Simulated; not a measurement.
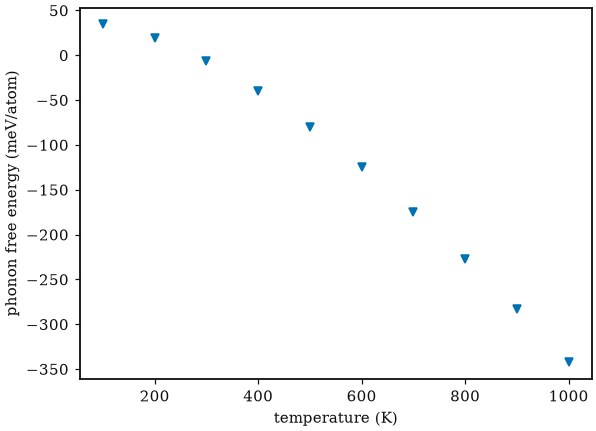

The plot gives the computed phonon free energy against temperature for NaFeAs, space group P4/nmm (No. 129).

Cell as given: a = 3.859 Å, b = 3.859 Å, c = 6.867 Å, α = 90.00°, β = 90.00°, γ = 90.00°; 6 atoms.

Calculation: plane-wave density functional theory, PAW datasets, Gaussian smearing 0.15 eV: harmonic lattice thermodynamics at fixed volume from displacements in the supercell given. Level: PBEsol, collinear spin. The state reached is without moments.

PAW set soft_2; wave cutoff 420 eV; k mesh of unit cell 10×10×6; supercell (2, 2, 1).

Question: Read off the course of the phonon free energy.

Answer: It falls from 34 meV/atom at temperature 100 K to −342 meV/atom at 1000 K.

Question: What does the calculation give for the zero point phonon energy?

Answer: 37.1 meV/atom.

Keep in mind: a metal or a gap under 0.1 eV, low and unstable modes depend on mesh and smearing.

The computed values:

| temperature (K) | phonon free energy (meV/atom) |
| --- | --- |
| 100 | 34 |
| 200 | 19 |
| 300 | −6 |
| 400 | −40 |
| 500 | −80 |
| 600 | −125 |
| 700 | −174 |
| 800 | −227 |
| 900 | −283 |
| 1000 | −342 |

Timing: a run of the PBEsol phonon calculation behind this took 8.9 min on 4 threads of AMD EPYC 9R45 (Zen 5), with a peak memory of 5.8 GiB. Command: `dft run input.yaml --threads 4 --pin off --max-ram 7168MiB --backend cpu --events-out ev --progress --plain --runs-dir out`. The host was shared, so the time is rough. The program was a development build.
